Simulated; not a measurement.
A point defect in PtS. A set of calculations on one system.

Supercell: a = 9.88 Å, b = 9.88 Å, c = 14.09 Å, α = 110.54°, β = 110.54°, γ = 90.00°.

All numbers below come from an electronic-structure code, DFT PBE, scalar-relativistic, plane waves, PAW.

Core electrons are frozen (PAW), so the maps are meaningful between the atoms, not at the nuclei.

## 1. The defect

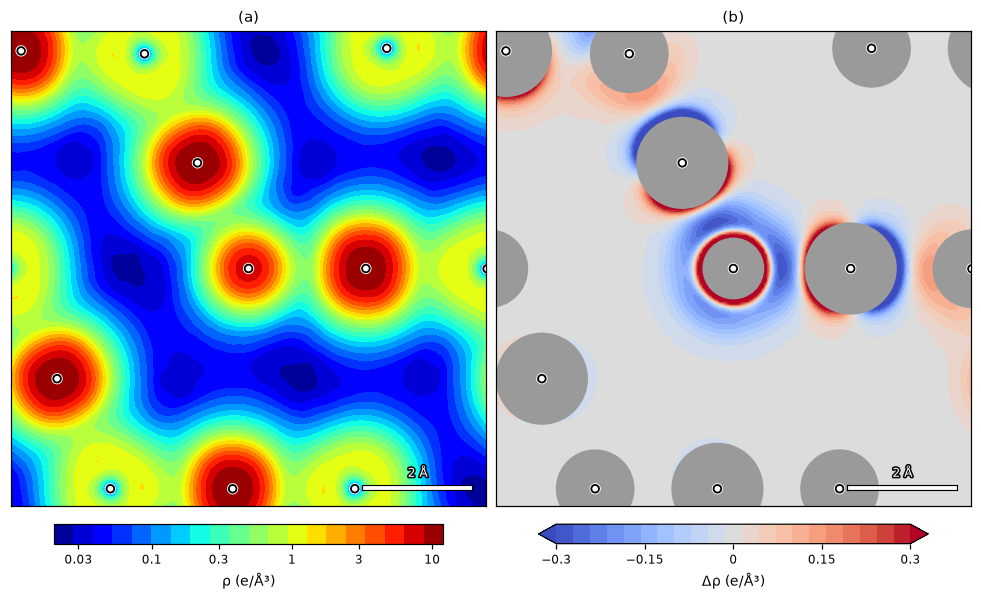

A point defect in PtS, in a 64-site supercell (relaxed): (a) valence pseudo-density and (b) its difference from the perfect crystal, on a plane through the defect site (centre) and two of its neighbours; periodic copies of the defect may show near the edges. Circles mark nuclei; grey discs cover the cores in (b).

Host space group P4_2/mmc; k mesh 1×1×1 (Γ alone, too coarse to place levels well against the band edges), Gaussian smearing of 0.05 eV; spin-polarised. The host cell comes from a database of computed structures, not from a measurement. The defect started at one place with small seeded moments; other sites and spin states weren't tried.

Question: Which defect is it: a platinum vacancy, O on a sulfur site or interstitial H?

Answer: O on a sulfur site: the site holds an atom whose density differs from that of its host twins. Counted by group, the number of valence electrons is unchanged (the map also holds the semicore shells that the PAW files keep).

## 2. States near the Fermi level

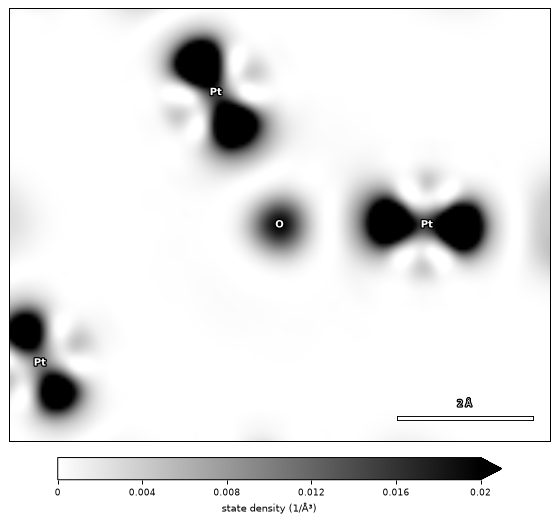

O on a sulfur site in PtS (64-site supercell, relaxed). Density of the Kohn–Sham states between +0.15 and +0.21 eV from the Fermi level (set midway between the highest filled and lowest empty level), scaled to one electron: a map on a plane through the defect site (centre) and two of its neighbours; periodic copies of the defect may show near the edges.

Question: Describe this state.

Answer: The summed density of these states is spread over much of the cell: about 15 % lies on the five atoms within 2.3 Å of the site, out of 64.
Shares are sums over atomic cells sized by the Bader volumes.
Projected on a minimal set of atomic orbitals, a measure other than the cells, its character is Pt 5d (70 %) and S 3s (25 %).
The window holds 2 spin-orbitals, empty.
The perfect supercell's gap on this k mesh is 0.5 eV (semilocal functionals narrow gaps, and a coarse mesh can miss the band edges).

## 3. Another window

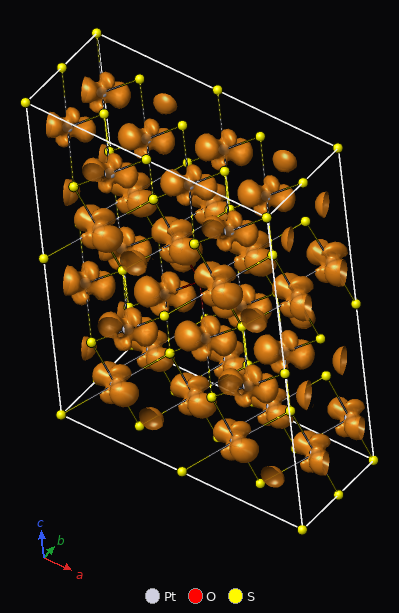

*O on a sulfur site in PtS (64-site supercell, relaxed). Density of the Kohn–Sham states between −0.22 and −0.16 eV from the Fermi level (set midway between the highest filled and lowest empty level), scaled to one electron: orange surface at 0.005 1/Å³, in the supercell (defect at the centre) seen slightly off an axis.*

Question: Describe this state.

Answer: The summed density of these states is spread over much of the cell: about 15 % lies on the five atoms within 2.3 Å of the site, out of 64. Shares are sums over atomic cells sized by the Bader volumes. Projected on a minimal set of atomic orbitals, a measure other than the cells, its character is Pt 5d (75 %), Pt 6s (15 %) and S 3p (10 %). The window holds 4 spin-orbitals, filled. The perfect supercell's gap on this k mesh is 0.5 eV (semilocal functionals narrow gaps, and a coarse mesh can miss the band edges).

## 4. Changing the charge

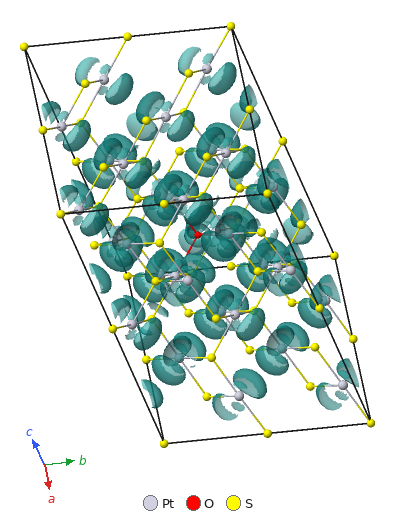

*O on a sulfur site in PtS (64-site supercell, charge +1 at the neutral defect's positions). Change of density from the neutral defect, for each electron removed, positive where density is lost: teal surfaces at +0.0015, none at −0.0015 1/Å³, in the supercell (defect at the centre) seen at an oblique angle (the regions close to the nuclei are left out). Cores are masked to 0.9 Å (Pt), 0.6 Å (O) and 0.7 Å (S).*

Host space group P4_2/mmc; k mesh 1×1×1 (Γ alone, too coarse to place levels well against the band edges), Gaussian smearing of 0.05 eV; spin-polarised; the charge is compensated by a uniform background, with no correction for the cell's size. The host cell comes from a database of computed structures, not from a measurement. The defect started at one place with small seeded moments; other sites and spin states weren't tried.

Question: Where does the charge come from or go?

Answer: The map is the change of the whole density, so it holds the host's screening as well as the carrier: under 10 % of it stands above the even share that like atoms far from the site hold, and about 10 % lies on the five atoms within 2.3 Å of the site, out of 64. Shares are sums over atomic cells sized by the Bader volumes. Neither charge state keeps a moment in this calculation; in the one with an odd electron count both spins share partly filled bands, which isn't shown to be the ground state. The charged cell has no gap at its Fermi level and the moment changes by less than the charge: the charge is exchanged largely with partly filled bands or levels, so in this small cell it isn't a clean charge state of the defect, whatever the isolated defect does.

Run times: 2.4 min (neutral defect), 8.5 s (perfect supercell), 2.5 min (state densities) and 5.4 min (charged defect), on 8 threads of Arm Neoverse V1, with other jobs on the host.
